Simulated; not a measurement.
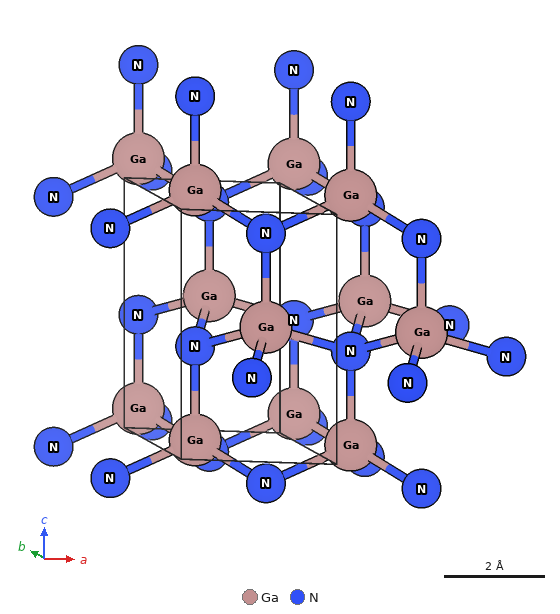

This is a symmetric starting cell of GaN. Style: ball-and-stick. Shown: the cell of the calculation, repeated 2 × 2 × 1 with one cell outlined, from a free direction.

Computed with DFT PBE, scalar-relativistic, plane waves, PAW. Settings: plane-wave cutoff 420 eV; k-point mesh 12 × 12 × 6; occupations gaussian; smearing width 0.02 eV; no spin polarisation.

Now this is done to it. The cell is strained by +2.8 % along c and −3.2 % across it (volume −3.6 %) and atoms are displaced by up to 0.13 Å (root mean square over those that move 0.10 Å) relative to the cell. No relaxation follows. The starting cell wasn't computed here and needn't be at equilibrium, so the pressure needn't be due to the change alone.

**What is the effect?**

The pressure is 24.0 GPa (not all of it need come from the change, since the unchanged cell can be under pressure at this level too). The principal stresses (compression positive) are −1.1 GPa along c and 36.5 GPa across it. The largest force is 2.2 eV/Å, on a Ga atom. The forces point straight back along the displacements (cosine −1.00). Near-neighbour distances before and after: Ga–N 1.944 → 1.828 to 2.214 Å. The space group (tolerance 0.01 Å) goes from P6_3mc (No. 186) to P3m1 (No. 156).

Drawn alike, the variant:

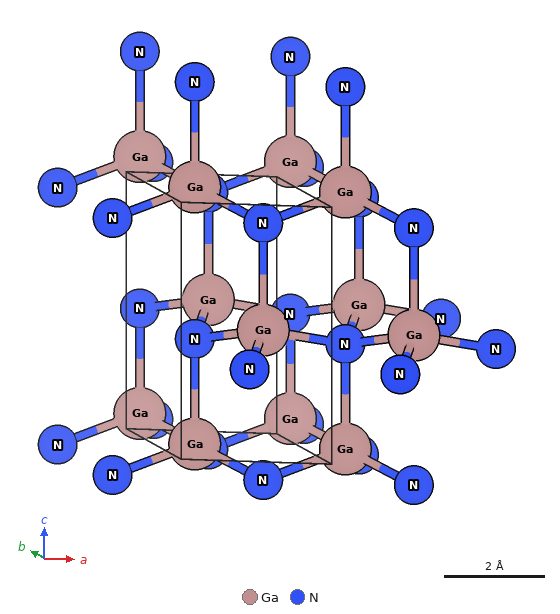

The PBE single point behind this (4 atoms in its input) needed 21 s on one thread (processor not recorded). Command: `dft run input.yaml --threads 1 --pin off --max-ram 1331MiB --backend cpu --events-out ev --progress --plain --runs-dir out`. The program was a development build.
